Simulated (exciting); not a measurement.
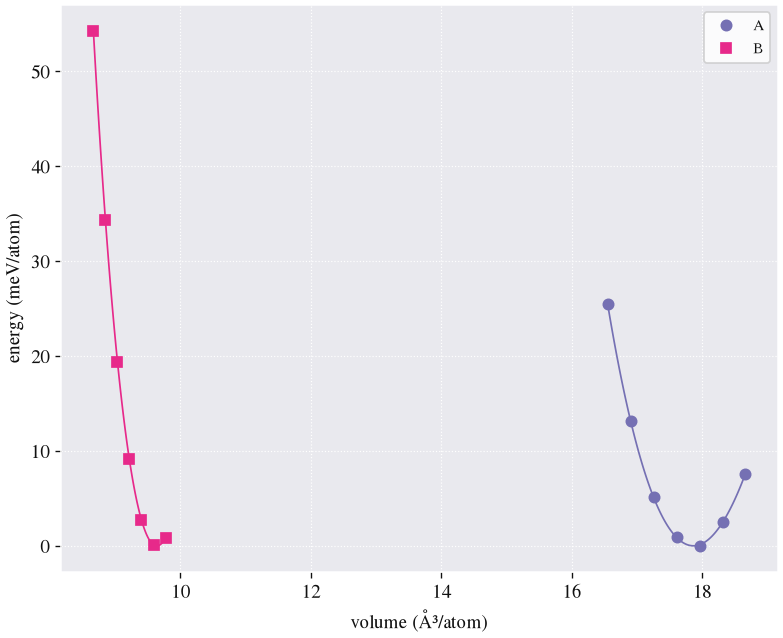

The figure compares two calculations of the energy against volume, each curve from its own zero. The first is for MgS, space group Fm-3m (No. 225).

The cell holds 2 atoms.

Computed with exciting sodium: all-electron LAPW DFT, no spin polarisation; energies at scaled volumes of the given cell, shape and fractions fixed, counted from the fit's minimum, third-order Birch-Murnaghan fit. Level: PBE.

k mesh 9×9×9; occupations Fermi–Dirac; smearing width 0.05 eV; potentials all electron LAPW+lo, shipped species files; program settings rgkmax 7.5.

In the second, S is replaced by O on all its sites, which gives MgO in the same structure. The second calculation uses k mesh 11×11×11.

Q: Which of A and B is the second calculation, and what did the change do?

A: B. The equilibrium volume falls from 17.87 to 9.64 Å³/atom (−46 %) and the bulk modulus rises from 73.9 to 147.7 GPa (+100 %).

V0 and the bulk modulus come from third-order Birch–Murnaghan fits.

Cost: 14 of the runs behind this (PBE equation of state; inputs of 2 atoms) needed 50 s to 2.8 min of wall time each (median 1.7 min), on one thread of Arm Neoverse V1 or Arm Neoverse V2. Launch command: `OMP_NUM_THREADS=1 exciting_smp`. The hosts were shared, so the times are rough.
